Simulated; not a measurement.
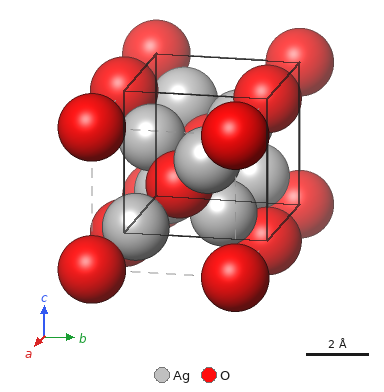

The image is a space-filling drawing of a crystal, viewed slightly off an axis. 2×1×1 cells are drawn; the solid outline is the conventional unit cell.

Ag2O, space group Pn-3m (No. 224), a = 4.76 Å, b = 4.76 Å, c = 4.76 Å, α = 90.00°, β = 90.00°, γ = 90.00°.

Calculation details: DFT r2SCAN, scalar-relativistic, plane waves, PAW; a kinetic-energy cutoff of 500 eV, a 6×6×6 grid in reciprocal space, Gaussian smearing of 0.05 eV, no spin polarisation.

Predict the gap.

Answer. A semiconductor at this level, with a gap of 0.24 eV, direct.

What is the computed pressure?

Answer. The computed pressure is 0.0 GPa, close to zero.

The model was built from a structure as deposited in the Crystallography Open Database. Earlier steps of the study may have refined or changed the cell and positions. A calculation with the program used it as input.

The r2SCAN single point behind this (6 atoms in its input) took 23 s of wall time on 4 threads of Arm Neoverse V2, with a peak memory of 0.86 GiB. The host was shared, and the program was a development build.
